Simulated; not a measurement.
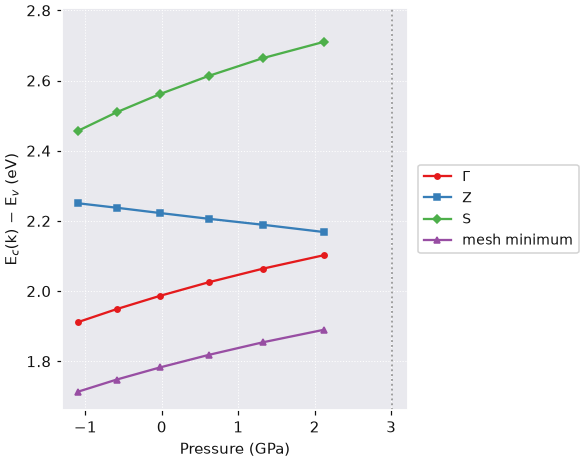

Lowest conduction level at each named k point, counted from the valence-band top at Γ, and the lowest one over the whole k mesh (the mesh minimum, which lies off these points). In reduced coordinates of the cell that was run, Z is (0.5, 0.5, −0.5) and S is (0.5, 0, 0). One run is left out (dotted line).

System: CsO, space group Immm (No. 71), 4 atoms in the primitive cell. The cell is scaled at fixed shape and fractional positions. At 26.11 Å³/atom, a = 5.40 Å, b = 5.40 Å, c = 5.40 Å, α = 132.80°, β = 106.88°, γ = 91.73°. Method: PBE, built-in PAW, no spin polarisation, no spin-orbit coupling, 8×8×8 k mesh, 420 eV cutoff.

| pressure | Γ (eV) | Z (eV) | S (eV) | mesh minimum (eV) | volume (Å³/atom) |
| --- | --- | --- | --- | --- | --- |
| −1.1 GPa | 1.91 | 2.25 | 2.46 | 1.71 | 27.68 |
| −0.6 GPa | 1.95 | 2.24 | 2.51 | 1.75 | 27.16 |
| 0.0 GPa | 1.99 | 2.22 | 2.56 | 1.78 | 26.63 |
| 0.6 GPa | 2.03 | 2.21 | 2.61 | 1.82 | 26.11 |
| 1.3 GPa | 2.06 | 2.19 | 2.66 | 1.85 | 25.59 |
| 2.1 GPa | 2.10 | 2.17 | 2.71 | 1.89 | 25.07 |

> Fill in the row for 3.0 GPa.

Fits through the other points give 2.16 eV at Γ (a straight line), 2.15 eV at Z (a straight line), 2.75 eV at S (a parabola) and 1.94 eV at the mesh minimum (a straight line). The run itself gives 2.14, 2.15, 2.76 and 1.93 eV, within 0.02 eV of the estimates.

> What are the pressure coefficients?

Straight lines through the points have slopes of +56 at Γ, −25 at Z, +72 at S and +52 at the mesh minimum (meV per GPa).

Spin-orbit coupling is left out, which matters for Cs. LDA, GGA and most meta-GGA functionals understate gaps.

Time and hardware: 7 timed runs behind this (PBE single point; inputs of 4 atoms) took 5.7 to 8.7 s of wall time each (median 8.1 s), on 2 threads of Intel Xeon at 2.6 GHz (Ice Lake). Launch command: `dft run input.yaml --threads 2 --pin off --max-ram 5120MiB --backend cpu --events-out ev --progress --plain --runs-dir out`. The hosts were shared, and the program was a development build.
